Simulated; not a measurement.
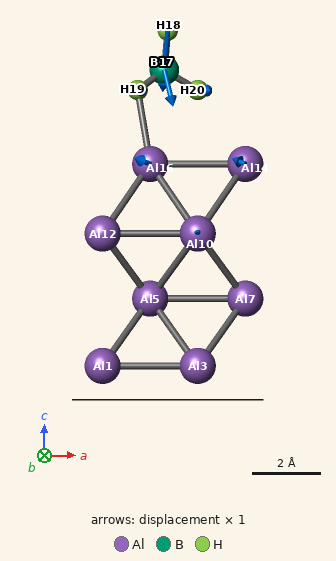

A constrained relaxation of a slab of composition Al16BH3 (cut from the Fm-3m phase). The starting structure is drawn; blue arrows show the displacements, at their true length.

The picture is a ball-and-stick view of the cell of the calculation, outlined in the plane, without the vacuum (origin shifted), seen along the b axis.

Case: 1 BH3 a cell, upright, over an Al atom of a lower plane. The slab is the (1 0 0) face of Al with BH3 on it. 8 atoms are held fixed.

Level of theory: DFT PBE+D3(BJ), scalar-relativistic, plane waves, PAW.

Input
```yaml
crystal:
  lattice:
    - [5.6324246428, 0.0, 0.0]
    - [0.0, 5.6324246428, 0.0]
    - [0.0, 0.0, 25.7319884892]
  atoms:
    - { symbol: Al, position: [0.25, 0.25, 0.3108970767] }
    - { symbol: Al, position: [0.25, 0.75, 0.3108970767] }
    - { symbol: Al, position: [0.75, 0.25, 0.3108970767] }
    - { symbol: Al, position: [0.75, 0.75, 0.3108970767] }
    - { symbol: Al, position: [0.5, 0.5, 0.388285687] }
    - { symbol: Al, position: [0.5, 0.0, 0.388285687] }
    - { symbol: Al, position: [0.0, 0.5, 0.388285687] }
    - { symbol: Al, position: [0.0, 0.0, 0.388285687] }
    - { symbol: Al, position: [0.75, 0.75, 0.4631077221] }
    - { symbol: Al, position: [0.75, 0.25, 0.4631077221] }
    - { symbol: Al, position: [0.25, 0.75, 0.4631077221] }
    - { symbol: Al, position: [0.25, 0.25, 0.4631077221] }
    - { symbol: Al, position: [0.0, 0.0, 0.5431247364] }
    - { symbol: Al, position: [0.0, 0.5, 0.5431247364] }
    - { symbol: Al, position: [0.5, 0.0, 0.5431247364] }
    - { symbol: Al, position: [0.5, 0.5, 0.5431247364] }
    - { symbol: B, position: [0.5745367324, 0.6949524902, 0.6510060221] }
    - { symbol: H, position: [0.5922919674, 0.6628477501, 0.6965485576] }
    - { symbol: H, position: [0.434566201, 0.5756963555, 0.6282328112] }
    - { symbol: H, position: [0.75, 0.75, 0.6282328112] }
basis:
  ecutwfc: 420
kpoints:
  mp_grid: { grid: [4, 4, 1] }
hamiltonian:
  xc: pbe
  dispersion: d3bj
scf:
  occupations: { method: gaussian, width: 0.1 }
output:
  forces: true
  eigenvalues: true
relax:
  adjacent_minimum: "off"
  f_tol: 0.04
  max_steps: 100
  constraints: [{ sites: [0, 1, 2, 3, 4, 5, 6, 7] }]
efield:
  axis: 3
  dipole_correction: true
  ramp_width: 0.04
```

Command:
```bash
dft run input.yaml --threads 2 --pin off --max-ram 6144MiB --backend cpu --events-out ev --progress --plain --runs-dir out
```

Question: Describe the change and its energy.

Answer: Over 30 accepted moves (33 points after the start) the energy falls by 1.613 eV per cell of the calculation. The largest force component left free by the constraints goes from 1.1 to 0.029 eV/Å. The line search rejected the trial step at point 31 of the run, counted from 0. 2 steps only repeated the SCF at the same geometry. The forces were under the threshold at step 4 (counted from 0), but the run went on from there. The atom that moves furthest is H18 (2.04 Å at 27° to the normal (−c side)). Largest moves by element: H 2.04 Å, B 1.18 Å, Al 0.68 Å. The lattice vectors keep their values. Some distances before and after: Al15–H18 4.412 → 2.073 Å, Al13–Al16 3.983 → 2.954 Å, Al14–Al15 3.983 → 3.073 Å, Al9–Al16 2.864 → 3.547 Å. Among the angles between lasting bonds that change: Al16–Al14–Al16 180.0° → 151.1°, Al16–Al15–Al16 180.0° → 151.7°, Al13–Al14–Al16 90.0° → 62.2°.

Limits of the set-up: the periodic images lie only 5.6 Å apart, so the values are limited by the cell's size.

The PBE+D3(BJ) relaxation behind this (20 atoms in its input) needed 11 min of wall time on 2 threads of Arm Neoverse V1, with a peak memory of 1.1 GiB. The host was shared with other jobs. The program was a development build.
